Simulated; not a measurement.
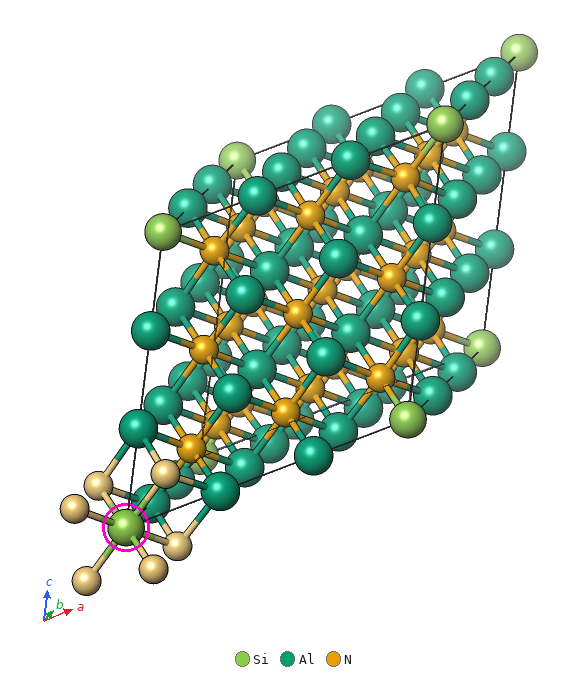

Shown here is a ball-and-stick view of the crystal, taken slightly off an axis. Atoms at the boundary of the simulation cell (the box) are drawn once for each face, edge or corner they touch. The neighbours of the ringed atom that lie outside the box are added in fainter colours.

Size of the cell: a = 8.354 Å, b = 8.354 Å, c = 8.354 Å, α = 60.00°, β = 60.00°, γ = 60.00°.

The bonds drawn are Al–N up to 2.48 Å, N–Si up to 2.11 Å (cut-off distances).

The composition is Al26SiN27.

Which Bravais lattice does it have?

Face-centred cubic.

What is the environment of the ringed atom?

It is the only silicon atom in the cell, bonded to six N in an octahedral arrangement at about 1.9 Å.

Which atoms are bonded to Al?

Six N in an octahedral arrangement at about 2.0 Å.

How do the bonded atoms link up through the crystal?

The bonds build a three-dimensional framework.

It goes back to an entry, possibly a prediction, of the Crystallography Open Database, repeated into a supercell with a point defect put in. The atoms were relaxed in a fixed cell with the program, DFT, PBE, plane-wave PAW, scalar-relativistic.

At this level of theory the cell isn't at rest (compressed, at 32 GPa), so its distances can differ from those at equilibrium, the more so the softer the solid.

The run behind this (54 atoms in its input) needed 62 s on one thread of Intel Xeon 6975P-C (Granite Rapids). The command was `dft run input.yaml --threads 1 --pin off --max-ram 3072MiB --backend cpu --events-out ev --progress --plain --runs-dir out`. The host was shared, and the program was a development build.
